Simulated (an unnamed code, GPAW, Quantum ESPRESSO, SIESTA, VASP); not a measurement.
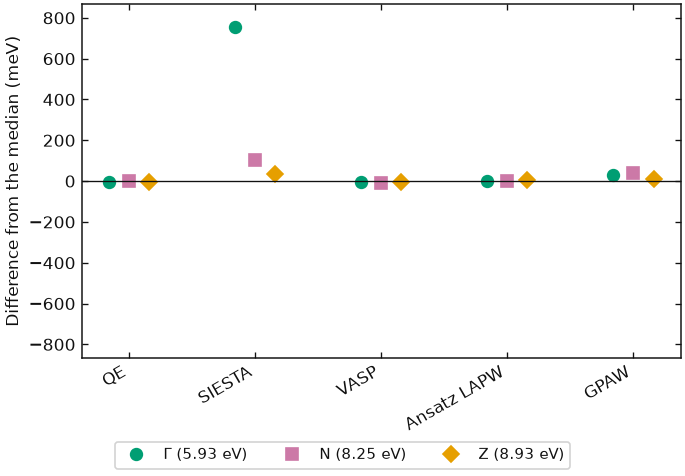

Lowest conduction level at each named k point, counted from the valence-band top at Γ, for SiO2, space group I-42d (No. 122), 6 atoms in the primitive cell; a = 4.955 Å, c = 7.311 Å (tetragonal axes). Five programs ran PBE (no spin polarisation, no spin-orbit coupling) on the same cell and 8×8×8 k mesh. The plot shows each result less the median of the plane-wave and all-electron runs, which the legend gives. In reduced coordinates of the cell that was run, N is (0, 0.5, 0) and Z is (0.5, 0.5, −0.5). The cell is at 4 GPa in unnamed-code LAPW.

Question: What spread should one expect between these programs?

Answer: The plane-wave and all-electron programs (unnamed-code LAPW, VASP, Quantum ESPRESSO and GPAW) agree within 51 meV at these points. SIESTA departs by up to +754 meV (at Γ).

| program | kind | valence electrons | Γ (eV) | N (eV) | Z (eV) |
| --- | --- | --- | --- | --- | --- |
| Quantum ESPRESSO | plane waves | 32 | 5.927 | 8.253 | 8.927 |
| SIESTA | local basis | 32 | 6.683 | 8.358 | 8.965 |
| VASP | plane waves | 32 | 5.924 | 8.243 | 8.925 |
| unnamed-code LAPW | all-electron | – | 5.931 | 8.255 | 8.934 |
| GPAW | plane waves | 32 | 5.957 | 8.293 | 8.941 |

Settings. SSSP 1.3 efficiency PBE, 748 eV cutoff, Fermi-Dirac smearing of 0.05 eV (Quantum ESPRESSO 7.5). PseudoDojo 0.4 standard (PBE files), DZP (energy shift 0.003 Ry) basis, Fermi-Dirac smearing of 0.05 eV (SIESTA). VASP PAW PBE potentials, release 64 (Si, O), 520 eV cutoff, Fermi-Dirac smearing of 0.05 eV (VASP 6.6.1). all-electron LAPW, Fermi-Dirac smearing of 0.05 eV (unnamed code). GPAW PAW data sets (gpaw-data 1.2.1), 800 eV cutoff, Fermi-Dirac smearing of 0.05 eV (GPAW 26.7.0).

LDA, GGA and most meta-GGA functionals understate gaps. The usual form of SiO2 is α-quartz. SIESTA: the basis of atomic orbitals isn't converged, which shifts gaps and empty levels.

How long it took:

- unnamed code: 60 s of wall time on 4 threads of an AMD EPYC 7R43 (Zen 3), started by `dft run input.yaml --threads 4 --pin off --max-ram 12288MiB --backend cpu --events-out ev --progress --plain --runs-dir out`.

Each run was timed once on a host shared with other jobs, which can slow it. A run may also have computed things that aren't shown. The unnamed code was a development build.
